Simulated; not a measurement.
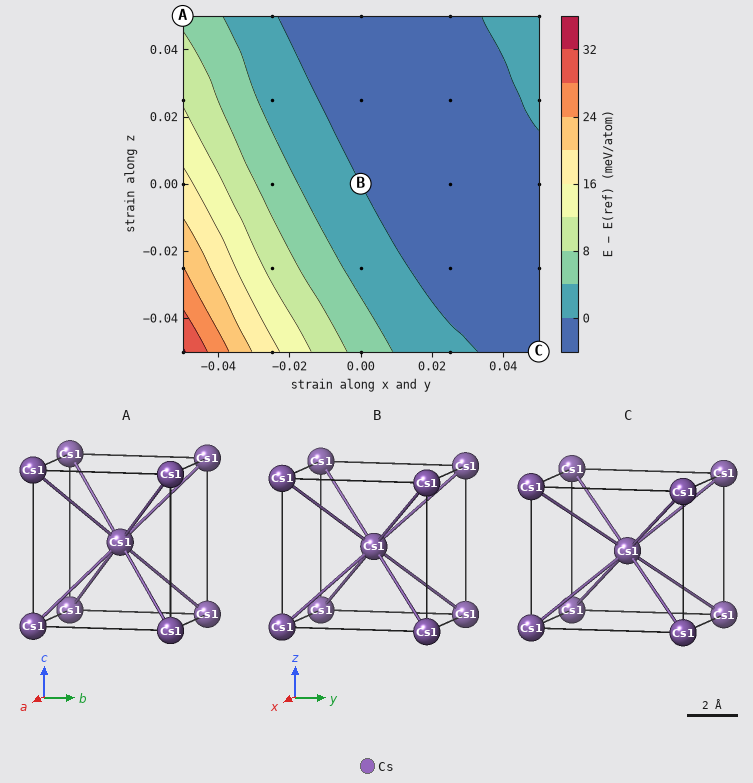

Solid Cs (Im-3m): the cell is strained equally along x and y and separately along z, with the atoms kept at their fractional coordinates. x, y and z are the Cartesian axes of the input. The map is interpolated between the computed points (dots). The lettered frames are marked on it. The picture is a ball-and-stick view of the conventional cell (2 times the calculation's cell), seen slightly off an axis. Lengths and directions refer to the drawn axes.

These are results of DFT PBE, scalar-relativistic, plane waves, PAW, not measurements. (plane-wave cutoff 420 eV; k-point mesh 12 × 12 × 12; occupations gaussian; smearing width 0.15 eV; no spin polarisation). Energies (free energies at the smearing named) are counted from the cell as listed in its source, which wasn't relaxed.

Describe the energy landscape.

In pairs of (strain along x and y; strain along z): the lowest computed point lies at (0.025, 0.000) (−2.3 meV/atom), the highest at (−0.050, −0.050) (32.5 meV/atom). The valley is tilted: raising the in-plane strain is made harder by raising the strain along z. Over the ranges scanned the energy rises more along the first axis, the in-plane strain. The pressure runs from −0.1 GPa at (0.050, 0.050) to 0.6 GPa at (−0.050, −0.050). The frames lie at A (−0.050, 0.050): 7.2 meV/atom, B (0.000, 0.000): 0.0 meV/atom, C (0.050, −0.050): −1.2 meV/atom.

The computed points:

Rows: strain along x and y; columns: strain along z; values in meV/atom.

|  | −0.050 | −0.025 | 0.000 | 0.025 | 0.050 |
| --- | --- | --- | --- | --- | --- |
| −0.050 | 32.5 | 24.2 | 17.3 | 11.7 | 7.2 |
| −0.025 | 17.0 | 11.0 | 6.3 | 2.8 | 0.4 |
| 0.000 | 6.7 | 2.7 | 0.0 | −1.6 | −2.2 |
| 0.025 | 0.8 | −1.4 | −2.3 | −2.2 | −1.2 |
| 0.050 | −1.2 | −1.7 | −1.1 | 0.6 | 3.1 |

Time and hardware: 24 of the runs behind this (PBE single point) took 4.2 to 14 s of wall time each (median 9.6 s), on one thread of Arm Neoverse V1. Launch command: `dft run input.yaml --threads 1 --pin off --max-ram 2560MiB --backend cpu --events-out ev --progress --plain --runs-dir out`. The hosts were shared, and the program was a development build.
